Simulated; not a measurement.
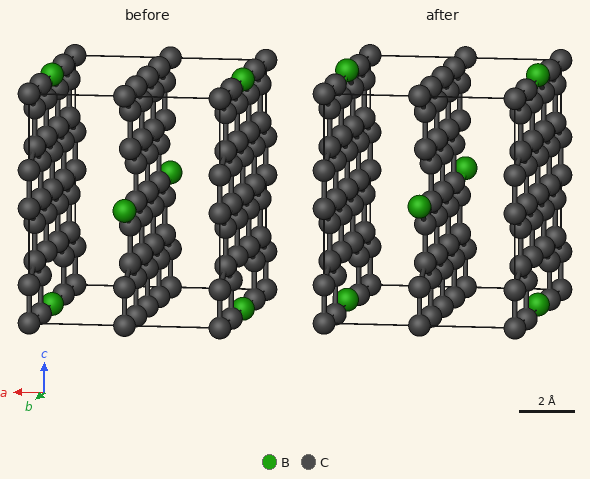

The structure of a defect cell of composition BC₃₀ before (left) and after (right) a relaxation, at one scale.

A ball-and-stick model of the conventional cell (2 times the calculation's cell) (origin shifted), seen from a free direction. Lengths and directions refer to the drawn axes.

Case: B on a C site beside a C vacancy, charge +0, atoms relaxed.

The calculation used DFT PBE+D3(BJ), scalar-relativistic, plane waves, PAW.

Input file:
```yaml
crystal:
  lattice:
    - [0.0, 0.0, 7.1348525476]
    - [-4.9294762873, 4.2690516923, 3.5674262738]
    - [-4.9294762874, -4.2690516922, 3.5674262738]
  atoms:
    - { symbol: B, position: [0.375, 0.5416666667, 0.7083333333] }
    - { symbol: C, position: [0.875, 0.5416666667, 0.7083333333] }
    - { symbol: C, position: [0.25, 0.9166666667, 0.5833333333] }
    - { symbol: C, position: [0.75, 0.9166666667, 0.5833333333] }
    - { symbol: C, position: [0.125, 0.2916666667, 0.4583333333] }
    - { symbol: C, position: [0.625, 0.2916666667, 0.4583333333] }
    - { symbol: C, position: [0.0, 0.6666666667, 0.3333333333] }
    - { symbol: C, position: [0.5, 0.6666666667, 0.3333333333] }
    - { symbol: C, position: [0.375, 0.0416666667, 0.2083333333] }
    - { symbol: C, position: [0.875, 0.0416666667, 0.2083333333] }
    - { symbol: C, position: [0.25, 0.4166666667, 0.0833333333] }
    - { symbol: C, position: [0.75, 0.4166666667, 0.0833333333] }
    - { symbol: C, position: [0.125, 0.7916666667, 0.9583333333] }
    - { symbol: C, position: [0.625, 0.7916666667, 0.9583333333] }
    - { symbol: C, position: [1.0, 0.1666666667, 0.8333333333] }
    - { symbol: C, position: [0.5, 0.1666666667, 0.8333333333] }
    - { symbol: C, position: [0.5, 0.3333333333, 0.6666666667] }
    - { symbol: C, position: [0.0, 0.3333333333, 0.6666666667] }
    - { symbol: C, position: [0.875, 0.7083333333, 0.5416666667] }
    - { symbol: C, position: [0.25, 0.0833333333, 0.4166666667] }
    - { symbol: C, position: [0.75, 0.0833333333, 0.4166666667] }
    - { symbol: C, position: [0.125, 0.4583333333, 0.2916666667] }
    - { symbol: C, position: [0.625, 0.4583333333, 0.2916666667] }
    - { symbol: C, position: [0.5, 0.8333333333, 0.1666666667] }
    - { symbol: C, position: [0.0, 0.8333333333, 0.1666666667] }
    - { symbol: C, position: [0.375, 0.2083333333, 0.0416666667] }
    - { symbol: C, position: [0.875, 0.2083333333, 0.0416666667] }
    - { symbol: C, position: [0.25, 0.5833333333, 0.9166666667] }
    - { symbol: C, position: [0.75, 0.5833333333, 0.9166666667] }
    - { symbol: C, position: [0.125, 0.9583333333, 0.7916666667] }
    - { symbol: C, position: [0.625, 0.9583333333, 0.7916666667] }
basis:
  ecutwfc: 420
  xc_grid: 2
kpoints:
  mp_grid: { grid: [4, 4, 4], shift: [0.0, 0.0, 0.0] }
hamiltonian:
  xc: pbe
  dispersion: d3bj
scf:
  occupations: { method: gaussian, width: 0.1 }
output:
  forces: true
  stress: false
  eigenvalues: true
  write_density: true
  write_potential: true
  elf: true
  volumetric_format: npy
relax:
  adjacent_minimum: "off"
  f_tol: 0.02
  max_steps: 60
```

Command:
```bash
dft run input.yaml --threads 4 --pin off --max-ram 10240MiB --backend cpu --events-out ev --progress --plain --runs-dir out
```

Q: What changed between the two?

A: B1 moves most: 0.16 Å along +c. By element the largest moves are B 0.16 Å, C 0.05 Å. The cell doesn't change. Some distances before and after: B1–C17 1.423 → 1.510 Å, C14–C24 1.423 → 1.447 Å, C13–C25 1.423 → 1.399 Å, C14–C31 1.423 → 1.435 Å. Bond angles that change, for instance: C17–B1–C28 120.0° → 113.2°, C20–C9–C24 120.0° → 115.7°, C8–C24–C9 120.0° → 123.9°. Over 5 geometry steps the energy falls by 0.395 eV per cell of the calculation. Largest force component: 2.7 eV/Å at the start, 0.012 eV/Å at the end. The run took 98 s on 4 threads of Arm Neoverse V2 (shared host), peak memory 1 GiB.

Limits of the set-up: the periodic images lie only 7.1 Å apart, so the values are limited by the cell's size.
